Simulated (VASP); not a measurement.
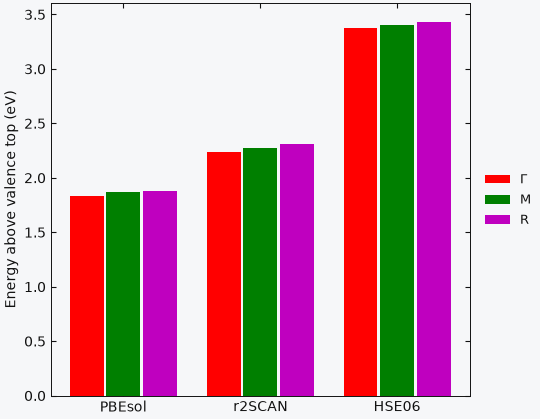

Lowest conduction level at each named k point, counted from the valence-band top at Γ, by several methods on one cell of rutile TiO$_{2}$, space group P4_2/mnm, 6 atoms in the cell; a = 4.593 Å, c = 2.942 Å (tetragonal axes). All runs are without spin-orbit coupling and carry no moments.

**Does HSE06 shift these levels rigidly from PBEsol?**

The shifts are +1.55 eV at Γ, +1.53 eV at M and +1.55 eV at R, and at points that aren't plotted +1.62 eV (X), +1.61 eV (Z) and +1.60 eV (A): over the named points that both runs hold, a spread of 0.09 eV on a mean of 1.58 eV, so one shift describes them well.

**How do the methods rank at Γ?**

From low to high: PBEsol 1.83, r2SCAN 2.24, HSE06 3.38 eV.

| method | program | Γ (eV) | M (eV) | R (eV) |
| --- | --- | --- | --- | --- |
| PBEsol | VASP | 1.83 | 1.87 | 1.88 |
| r2SCAN | VASP | 2.24 | 2.27 | 2.31 |
| HSE06 | VASP | 3.38 | 3.40 | 3.43 |

Settings. PBEsol: VASP PAW PBE potentials, release 64 (Ti_sv, O), 6×6×10 k mesh, 600 eV cutoff, Gaussian smearing of 0.03 eV (VASP 6.6.1). r2SCAN: VASP PAW PBE potentials, release 64 (Ti_sv, O), 6×6×10 k mesh, 520 eV cutoff, Gaussian smearing of 0.03 eV (VASP). HSE06: VASP PAW PBE potentials, release 64 (Ti_sv, O), 4×4×6 k mesh, 520 eV cutoff, Gaussian smearing of 0.03 eV (VASP 6.6.1).

The PAW data sets were made with another functional. The cell was relaxed beforehand with PBEsol. LDA, GGA and most meta-GGA functionals understate gaps. HSE06: the k mesh is thin for exact exchange.

Wall times with 6 atoms in the input: PBEsol cell relaxation, 94 s on 2 MPI ranks; r2SCAN band structure, 6.7 min on 2 MPI ranks; HSE06 band structure, 44 min on 4 MPI ranks. They ran on Intel Xeon Platinum 8488C (Sapphire Rapids). Launch command of the longest: `mpirun -np 4 vasp_std > vasp.out`. This isn't a like-for-like benchmark. The hosts were shared with other jobs.
